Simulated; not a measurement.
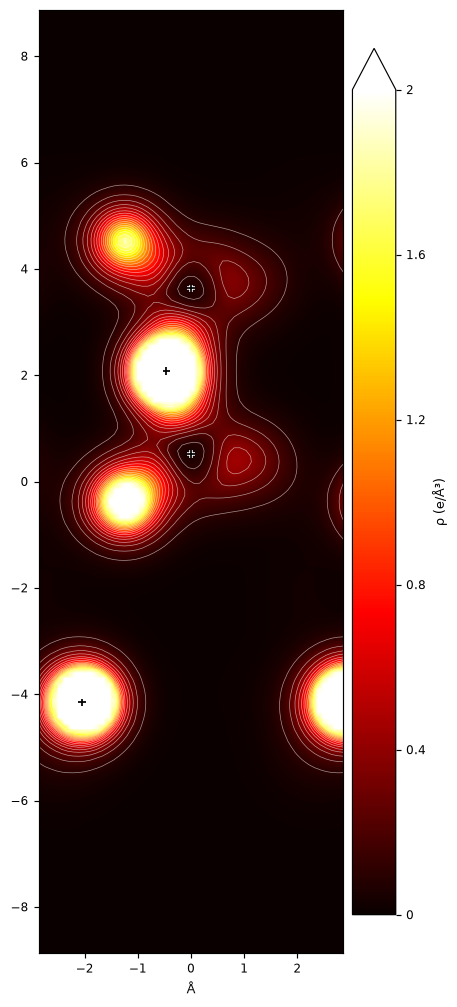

The valence pseudo-density on a plane through atoms (crosses mark nuclei in the plane).

All numbers below come from DFT PBE, scalar-relativistic, plane waves, PAW.

Candidates:
A. Mo₂N (slab), a = 4.25 Å, b = 4.25 Å, c = 21.19 Å, α = 90.00°, β = 90.00°, γ = 90.00°. Relaxed with some atoms held in place (force components of up to 1.6 eV/Å remain on those); computed without spin polarisation.
B. Si₆O₁₁ (slab), a = 5.03 Å, b = 5.12 Å, c = 24.35 Å, α = 90.00°, β = 90.00°, γ = 119.38°. Not relaxed (largest force component 0.7 eV/Å).

Q: Which system is this?

A: Candidate B: Si₆O₁₁ on the (010) plane of the calculation cell, a cut from vacuum to vacuum, which holds O and Si. Si–O (1.63 Å): ρ is about 1.2 e/Å³ halfway.

Wall-clock times: PBE single point (17 atoms), 66 s on 2 threads of Arm Neoverse V1; PBE relaxation (9 atoms), 1.9 min on 2 threads of Arm Neoverse V2. Each time covers all that its run computed. The hosts were shared, and the program was a development build.
